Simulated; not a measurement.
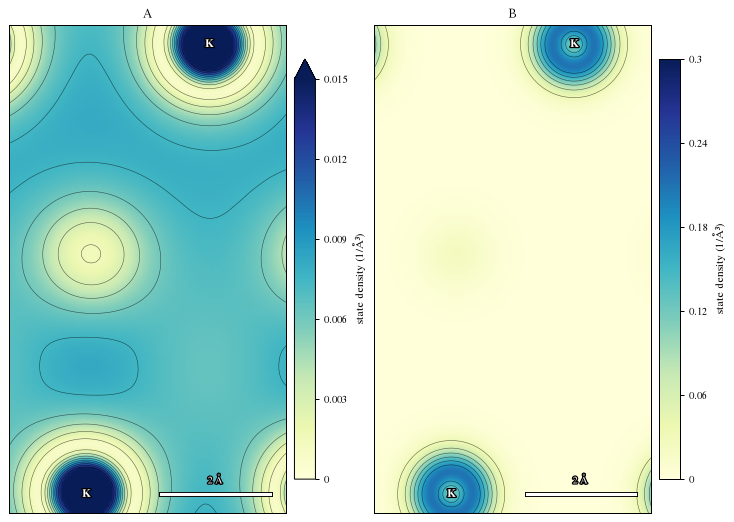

K: densities of the states in two energy windows, on the (010) plane of the conventional cell.

Space group P-1. This isn't the usual form at ambient conditions. The cell comes from a database of computed structures, not from a measurement.

All numbers below come from DFT PBE, scalar-relativistic, plane waves, PAW.

Core electrons are frozen (PAW), so the fields are smoothed inside the atomic spheres.

**The windows, about the Fermi level, are −15.87 to −15.73 eV and −1.2 to 0.0 eV. Which panel shows which?**

Panel A: −1.2 to 0.0 eV, the filled states just under the Fermi level, mainly K 4s (over 95 %).
Panel B: −15.87 to −15.73 eV, a separate group of bands (semicore or deep states), mainly K 3p (over 95 %).
The characters are Löwdin shares on a minimal set of atomic orbitals.

Run time: 25 s on 1 thread of Arm Neoverse N1 (shared host), peak memory 0.5 GiB.
